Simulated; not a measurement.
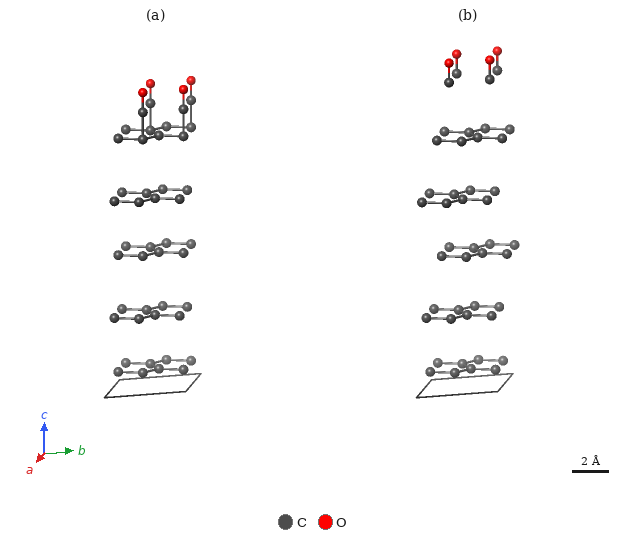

The structure of a slab of composition C11O (cut from the Fmmm phase) before (left) and after (right) a constrained relaxation, at one scale.

The picture is a ball-and-stick view of the 2 × 2 repeat of the cell, outlined in the plane, without the vacuum, seen slightly off an axis.

Case: CO put at a top C site. The slab is the (0 0 1) face of C with CO on it. 4 atoms are held fixed.

Level of theory: DFT PBE+D3(BJ), scalar-relativistic, plane waves, PAW.

Input file:
```yaml
crystal:
  lattice:
    - [2.4655379961, 0.0, 0.0]
    - [-1.2327689981, 2.1341461166, 0.0]
    - [0.0, 0.0, 33.7479673684]
  atoms:
    - { symbol: C, position: [0.0833101797, 0.1666203594, 0.2518670208] }
    - { symbol: C, position: [0.4166898203, 0.8333796406, 0.2518670208] }
    - { symbol: C, position: [0.5833101797, 0.1666203594, 0.3525999904] }
    - { symbol: C, position: [0.9166898203, 0.8333796406, 0.3525999904] }
    - { symbol: C, position: [0.0833101797, 0.1666203594, 0.4533305226] }
    - { symbol: C, position: [0.4166898203, 0.8333796406, 0.4533305226] }
    - { symbol: C, position: [0.5833101797, 0.1666203594, 0.5540634922] }
    - { symbol: C, position: [0.9166898203, 0.8333796406, 0.5540634922] }
    - { symbol: C, position: [0.0833101797, 0.1666203594, 0.6547940244] }
    - { symbol: C, position: [0.4166898203, 0.8333796406, 0.6547940244] }
    - { symbol: C, position: [0.4166898203, 0.8333796406, 0.7016116589] }
    - { symbol: O, position: [0.4166898203, 0.8333796406, 0.7356877852] }
basis:
  ecutwfc: 420
kpoints:
  mp_grid: { grid: [12, 12, 1] }
hamiltonian:
  xc: pbe
  dispersion: d3bj
scf:
  occupations: { method: gaussian, width: 0.1 }
output:
  forces: true
  eigenvalues: true
  write_density: true
  write_potential: true
  elf: true
  volumetric_format: npy
relax:
  adjacent_minimum: "off"
  f_tol: 0.03
  max_steps: 70
  constraints: [{ sites: [0, 1, 2, 3] }]
efield:
  axis: 3
  dipole_correction: true
  ramp_width: 0.04
```

Command:
```bash
dft run input.yaml --threads 1 --pin off --max-ram 2560MiB --backend cpu --events-out ev --progress --plain --runs-dir out
```

Describe what moved and what it gained.

The largest moves, 1.75 Å, are those of C11 and O12. C11 goes at 11° to the normal (+c side). By element the largest moves are C 1.75 Å, O 1.74 Å. The cell doesn't change. Among the contacts that change: C10–C11 1.580 → 3.482 Å, C9–C11 2.126 → 3.895 Å, C9–C11 (another image) 2.126 → 3.478 Å, C11–O12 1.150 → 1.134 Å. Near contacts open: C10–C11 (1.58 → 3.48 Å). Over 19 accepted moves (21 points after the start) the energy falls by 2.772 eV per cell of the calculation. Largest force component: 5.1 eV/Å at the start, 0.0079 eV/Å at the end. The line search rejected the trial steps at points 14, 19 of the run, counted from 0. The forces were under the threshold at step 17 (counted from 0), but the run went on from there. The run took 3.7 min on 1 thread of AMD EPYC 9R45 96-Core Processor (Zen 5) (shared host), peak memory 0.58 GiB.

Limits of the set-up: the periodic images lie only 2.5 Å apart, so the values are limited by the cell's size.
